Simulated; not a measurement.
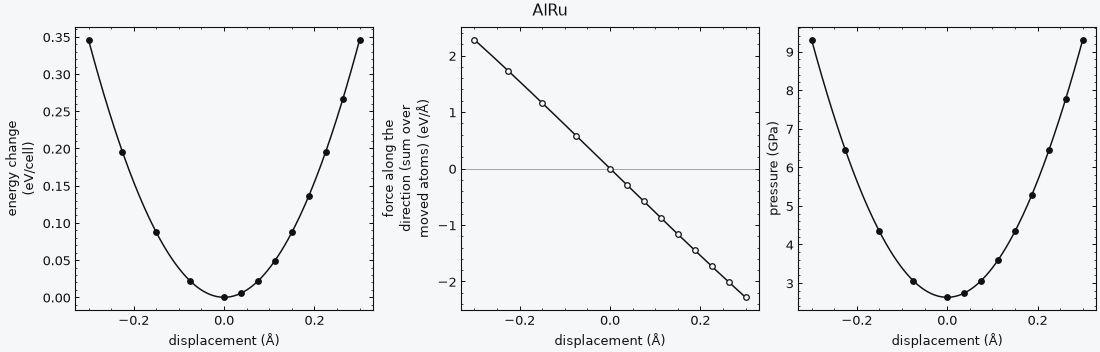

Computed with an electronic-structure code: all atoms of one element of a crystal moved along a line, all else fixed, by plane-wave density functional theory with PAW datasets, free energies less that of the undisturbed cell, pressure positive in compression; scalar-relativistic. Level: PBE, no spin polarisation.

| setting | value |
| --- | --- |
| wave cutoff | 420 eV |
| k mesh | 16×16×16 |
| occupations | Gaussian |
| smearing width | 0.15 eV |
| k shift | (0, 0, 0) (mesh steps) |
| start | as given |
| moved element | Al |
| direction | (−1, 0, 0) (Cartesian unit vector) |

The given structure:
```xyz
2
Lattice="2.9916 0.0000 0.0000 0.0000 2.9916 0.0000 0.0000 0.0000 2.9916" Properties=species:S:1:pos:R:3 pbc="T T T"
Al    0.0000    0.0000    0.0000
Ru    1.4958    1.4958    1.4958
```

Energy change, force along the direction (sum over moved atoms) and pressure against displacement for AlRu, space group Pm-3m (No. 221).

The points at displacement −0.225, −0.075, 0.15 and 0.3 follow from computed ones by symmetry.

The energy rises on both sides of the starting structure, which is therefore the lowest of these points. The energy change is 0.3461 eV/cell at displacement −0.3000 Å and 0.3461 eV/cell at 0.3000 Å; the lowest computed point is at displacement 0.0000 Å (0.0000 eV/cell). The force along the direction (sum over moved atoms) falls from 2.28 eV/Å at displacement −0.3000 Å to −2.28 eV/Å at 0.3000 Å, and changes sign near 0.000 Å. The pressure goes from 9.306 GPa at displacement −0.3000 Å to 9.306 GPa at 0.3000 Å, not monotonically, with a low of 2.629 GPa at 0.0000 Å. The harmonic force constant k (E = k x²/2 near the start) is 7.78 eV/Å².

Note: reference crystal is not relaxed.

Cost: 9 of the runs behind this (PBE single point; inputs of 2 atoms) took 3.1 to 7.4 s of wall time each (median 5.3 s), on one thread of Intel Xeon 6975P-C (Granite Rapids) or Intel Xeon at 2.7 GHz. Launch command: `dft run input.yaml --threads 1 --pin off --max-ram 2560MiB --backend cpu --events-out ev --progress --plain --runs-dir out`. The hosts were shared with other jobs. The program was a development build.
